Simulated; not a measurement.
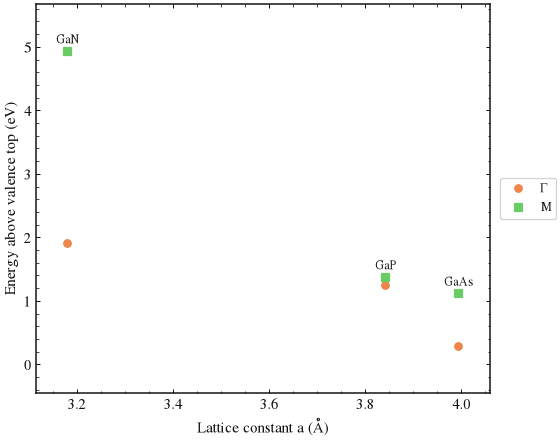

Lowest conduction level at each named k point, counted from the valence-band top at Γ, for three wurtzite crystals against the lattice constant, each in its database cell. All by the program with PBEsol, with spin-orbit coupling, no moments; potentials: built-in PAW.

Question: How does the value at Γ change from N to As?

Answer: GaN 1.91, GaP 1.25 and GaAs 0.29 eV: it falls at each step to the heavier element.

Question: With the valence top at Γ, which of these have their lowest conduction level there too?

Answer: GaN, GaP and GaAs (direct among these points).

| compound | a (Å) | k mesh | Γ (eV) | M (eV) |
| --- | --- | --- | --- | --- |
| GaN | 3.180 | 10×10×5 | 1.91 | 4.94 |
| GaP | 3.842 | 8×8×4 | 1.25 | 1.38 |
| GaAs | 3.994 | 8×8×4 | 0.29 | 1.12 |

The PAW data sets were made with another functional. LDA, GGA and most meta-GGA functionals understate gaps. The usual form of GaP is zincblende. The usual form of GaAs is zincblende. The cells aren't all at rest for this functional, so they lie at different pressures.

Run times: 3 timed runs behind this (PBEsol band structure with spin-orbit coupling; inputs of 4 atoms) took 15 to 41 s of wall time each, on 2 threads of AMD EPYC 9R45 (Zen 5) or Intel Xeon 6975P-C (Granite Rapids). The hosts were shared, so the times are rough. The program was a development build.
